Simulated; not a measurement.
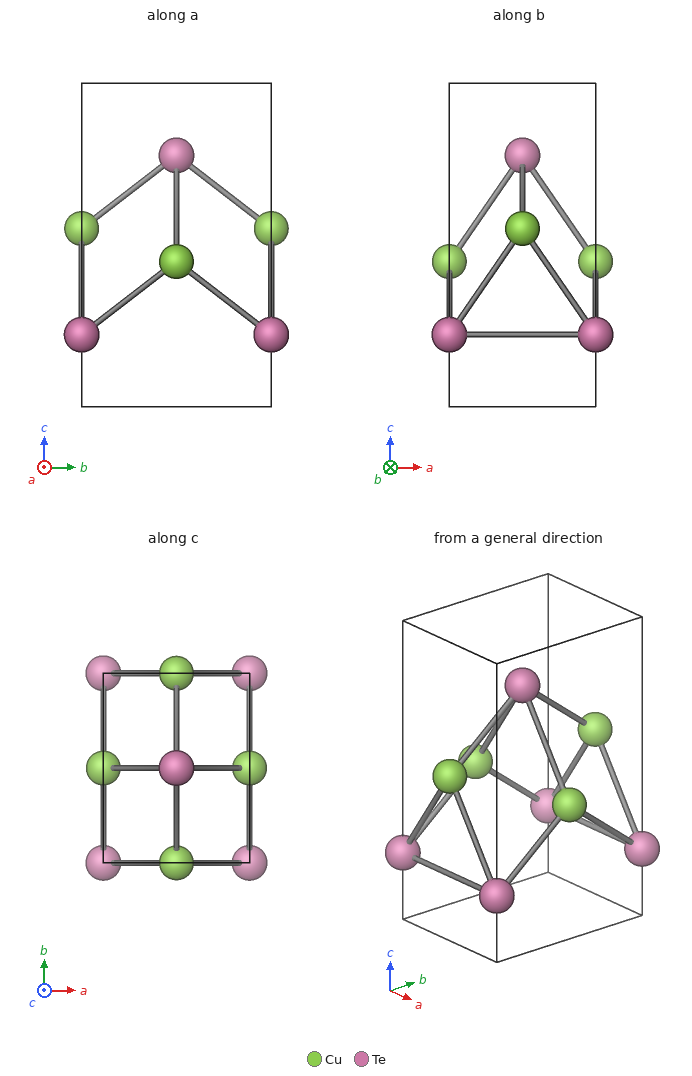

This ball-and-stick model is shown along the a axis, along the b axis, along the c axis and from a general direction. The wireframe shows the conventional unit cell.

Size of the cell: a = 3.100 Å, b = 4.020 Å, c = 6.860 Å, α = 90.00°, β = 90.00°, γ = 90.00°.

### Formula?

CuTe. The cell holds 2 Cu, 2 Te, counting shared atoms by their share.

### What space-group symmetry does the structure have?

Pmmn (No. 59), with Cu on 2b and Te on 2a.

### How far does the bonding extend?

The bonds build CuTe layers parallel to (001).

The initial geometry was a structure as deposited in the Crystallography Open Database. Earlier steps of the study may have refined or changed the cell and positions. It was run through an electronic-structure code as a DFT input.

Cost: the r2SCAN single point behind this (4 atoms in its input) took 21 s on one thread of Arm Neoverse V1, with a peak memory of 0.58 GiB. The host was shared, and the program was a development build.
